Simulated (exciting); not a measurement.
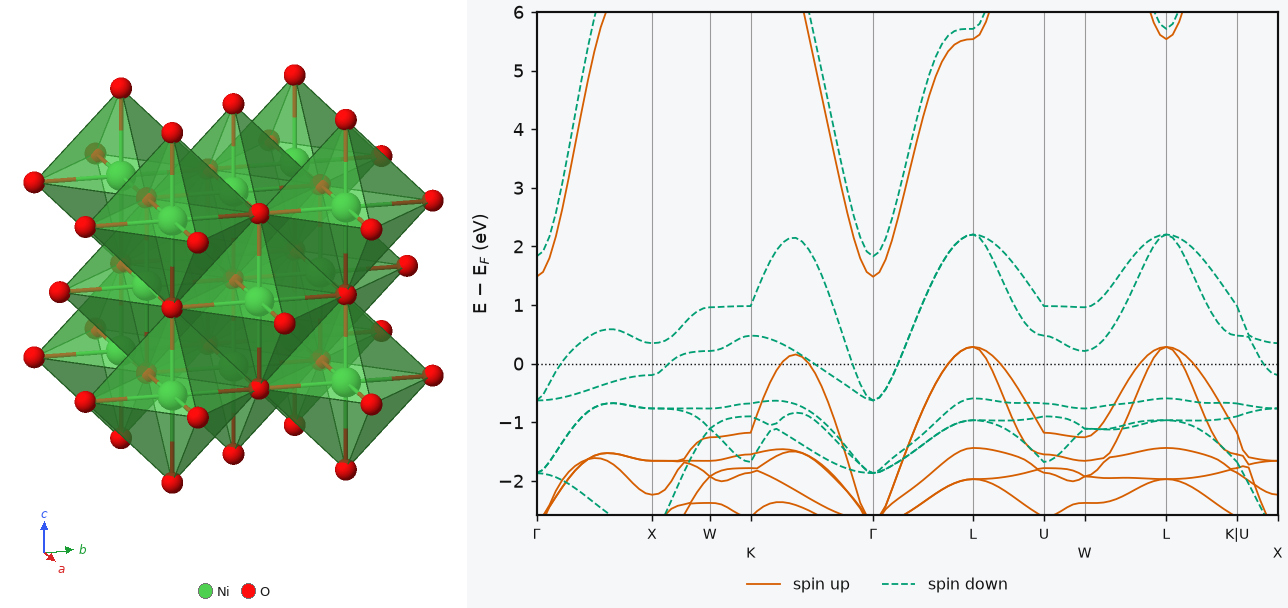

Band structure of rocksalt NiO, space group Fm-3m (No. 225), 2 atoms in the primitive cell (cubic a = 4.172 Å), beside the structure. Method: PBE with TS dispersion, all-electron LAPW+lo, shipped species files, valence relativity iora*, collinear spin, ferromagnetic start, no spin-orbit coupling, 9×9×9 k mesh, Gaussian smearing of 0.05 eV (exciting sodium). Energies are counted from the Fermi level.

A metal: 2 spin-up and 2 spin-down bands cross the Fermi level along this path. Bands cross the Fermi level on Γ–X, X–W, K–Γ, Γ–L, L–U, W–L, L–K and U–X, and not on W–K and U–W. At W the nearest levels lie 0.77 eV below and 0.21 eV above the Fermi level.

The run ends ferromagnetic, with 1.73 μB a cell. A cell with one magnetic atom can't hold antiferromagnetic order, which such compounds often take. Semilocal functionals often make such compounds metallic where correlation or magnetic order opens a gap, which also shifts bond lengths. The k mesh is thin for a metal, so its Fermi level is uncertain by some hundredths of an eV. Bands are joined in order of energy, so crossings between the computed points show as kinks or gaps.

Timing: the exciting run behind this (2 atoms in its input) took 3.3 min on one thread of Arm Neoverse V1. The command was `OMP_NUM_THREADS=1 exciting_smp`. The host was shared, so the time is rough.
